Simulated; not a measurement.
System: IrO₂, space group P4_2/mnm (No. 136).

The given structure:
```yaml
crystal:
  lattice:
    - [4.49900, 0.00000, 0.00000]
    - [0.00000, 4.49900, 0.00000]
    - [0.00000, 0.00000, 3.14600]
  atoms:
    - { symbol: Ir, position: [0.00000, 0.00000, 0.00000] }
    - { symbol: Ir, position: [0.50000, 0.50000, 0.50000] }
    - { symbol: O, position: [0.31100, 0.31100, 0.00000] }
    - { symbol: O, position: [0.18900, 0.81100, 0.50000] }
    - { symbol: O, position: [0.68900, 0.68900, 0.00000] }
    - { symbol: O, position: [0.81100, 0.18900, 0.50000] }
```

How it was computed, with an electronic-structure code: periodic Kohn-Sham DFT of a crystal at fixed atoms, scaled to the stated factor times the given cell, energy less spherical unpolarised free atoms. Level: PBEsol.

- method: all-electron LAPW
- relativity: scalar
- k mesh: 8×8×11
- occupations: Fermi–Dirac
- smearing width: 0.05 eV
- basis error target: 0.5 (meV/atom)
- nucleus: Gaussian

V(given) is 10.61 Å³/atom.

Predict the energy less free atoms against V/V(given). The V/V(given) takes the values 0.96, 0.99, 1.02, 1.06.

The energy less free atoms is −7.7446 eV/atom at V/V(given) 0.96 and −7.7179 eV/atom at 1.06; the lowest computed point is at V/V(given) 0.99 (−7.7570 eV/atom), and no other minimum shows among the points.

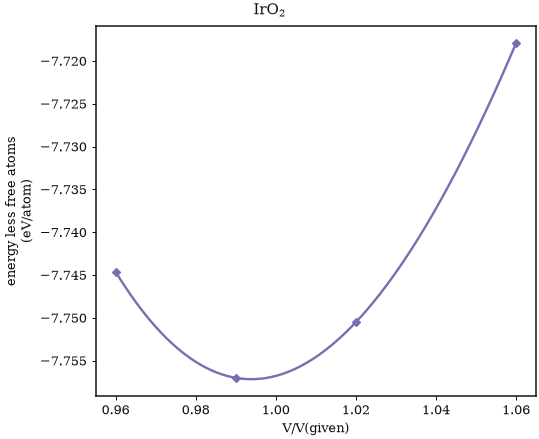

Keep in mind: no spin-orbit coupling on heavy atoms; the atomic fractions, and in a volume scan the shape, are frozen while scaling, which makes layered, chain and framework solids too stiff.

Timing: 4 timed runs behind this (inputs of 6 atoms) took 2.4 to 2.5 min of wall time each, on 2 threads of Arm Neoverse V2. Launch command: `dft run input.yaml --threads 2 --pin off --max-ram 8192MiB --backend cpu --events-out ev --progress --plain --runs-dir out`. The hosts were shared with other jobs. The program was a development build.
